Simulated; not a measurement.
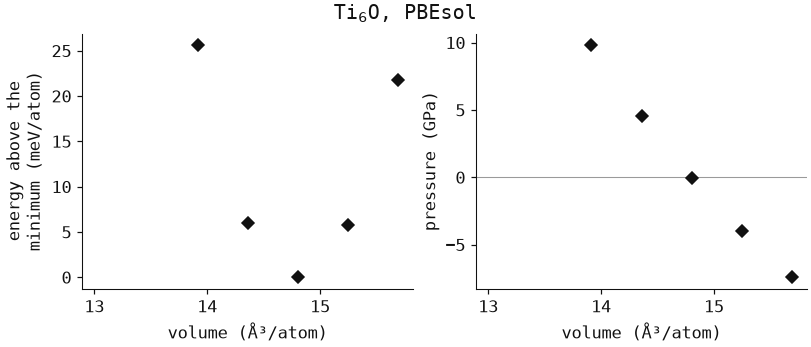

Plotted: energy above the minimum and pressure against volume for Ti₆O, space group P-31c (No. 163).

Cell as given: a = 5.053 Å, b = 5.053 Å, c = 9.371 Å, α = 90.00°, β = 90.00°, γ = 120.00°; 14 atoms.

Method: third-order Birch-Murnaghan fit to density functional energies at scaled volumes of the given relaxed cell, shape and atoms relaxed at each volume (as far as symmetry leaves them free); energies count from the fitted minimum; plane waves with PAW datasets, Γ-centred k mesh. Level: PBEsol, no spin polarisation.

```csv
setting,value
wave cutoff,420 eV
k mesh,12×12×4
occupations,Gaussian
smearing width,0.1 eV
```

The points at volume 13.026 Å³/atom and 13.470 Å³/atom are left out of the plot. What values does the calculation give there?

```
volume (Å³/atom)  energy above the minimum (meV/atom)  pressure (GPa)
          13.026                                114.4           22.91
          13.470                                 60.9           15.88
```

Keep in mind: no spin polarisation, a magnetic state may lie lower.

Wall times with 14 atoms in the input, where recorded: PBEsol fixed-volume relaxation (6 runs), 4.4 to 5.2 min each; PBEsol cell relaxation, 7.7 min. They ran on 4 threads of AMD EPYC (Zen 3). The times give a sense of scale, and aren't a controlled comparison. The hosts were shared with other jobs. The program was a development build.
